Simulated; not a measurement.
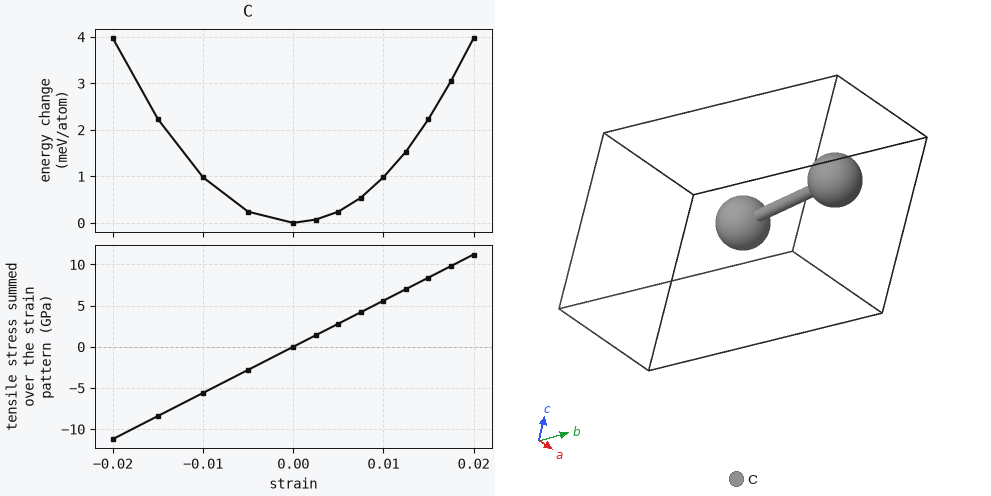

The picture above shows the energy change and tensile stress summed over the strain pattern against strain for C, space group Fd-3m (No. 227). The cell is drawn beside the plot.

Cell as given: a = 2.525 Å, b = 2.525 Å, c = 2.525 Å, α = 60.00°, β = 60.00°, γ = 60.00°; 2 atoms.

Method: homogeneous strain of a crystal along one Voigt pattern with engineering shear, fractional coordinates fixed, by plane-wave density functional theory with PAW datasets, free energies less that of the undisturbed cell; scalar-relativistic. Level: PBE, no spin polarisation.

- wave cutoff: 420 eV
- k mesh: 12×12×12
- occupations: Gaussian
- smearing width: 0.05 eV
- k shift: (0, 0, 0) (mesh steps)
- start: relaxed
- strain pattern: (0, 0, 0, 1, 0, 0) (xx yy zz yz xz xy with engineering shear)

The points at strain −0.015, −0.005, 0.01 and 0.02 follow from computed ones by symmetry.

Give the values behind the plot as a table.

```csv
strain,energy change (meV/atom),tensile stress summed over the strain pattern (GPa)
-0.0200,3.97,-11.2
-0.0150,2.23,-8.4
-0.0100,0.98,-5.6
-0.0050,0.24,-2.8
0.0000,0.00,0.0
0.0025,0.07,1.4
0.0050,0.24,2.8
0.0075,0.54,4.2
0.0100,0.98,5.6
0.0125,1.53,7.0
0.0150,2.23,8.4
0.0175,3.05,9.8
0.0200,3.97,11.2
```

Cost: 9 of the runs behind this (PBE single point; inputs of 2 atoms) took 0.51 to 2.4 s of wall time each (median 1.7 s), on one thread of Arm Neoverse V2. Launch command: `dft run input.yaml --threads 1 --pin off --max-ram 2560MiB --backend cpu --events-out ev --progress --plain --runs-dir out`. The hosts were shared with other jobs. The program was a development build.
